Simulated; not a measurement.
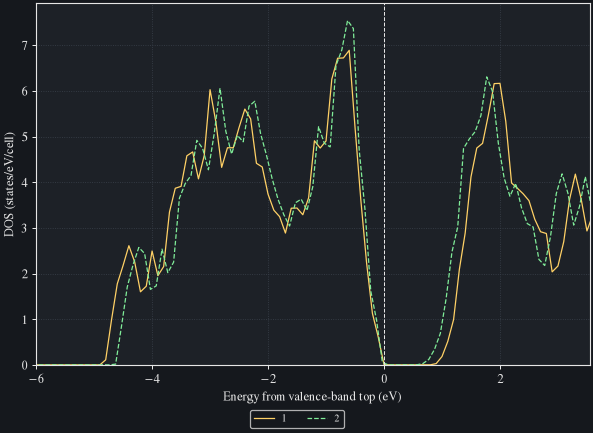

Total densities of states of Bi₂Te₃, space group R-3m, 5 atoms in the cell, by two methods on the same cell. Each is counted from its own valence-band top.

### Which curve is which? The methods: r2SCAN, PBE.

1 is r2SCAN; 2 is PBE. r2SCAN gives a gap of 0.80 eV and PBE gives a gap of 0.55 eV.

Settings. r2SCAN: DFT r2SCAN, scalar-relativistic, plane waves, PAW, no spin polarisation, 12×12×12 k mesh, 500 eV cutoff, Gaussian smearing of 0.02 eV. PBE: DFT PBE, scalar-relativistic, plane waves, PAW, no spin polarisation, 12×12×12 k mesh, 420 eV cutoff.

Spin-orbit coupling is left out, which matters for Bi and Te.

Run times: of two timed runs behind this (inputs of 5 atoms), the shorter needed 2.9 min of wall time and the longer 6.4 min, on 2 threads of Arm Neoverse V2. The hosts were shared with other jobs. The program was a development build.
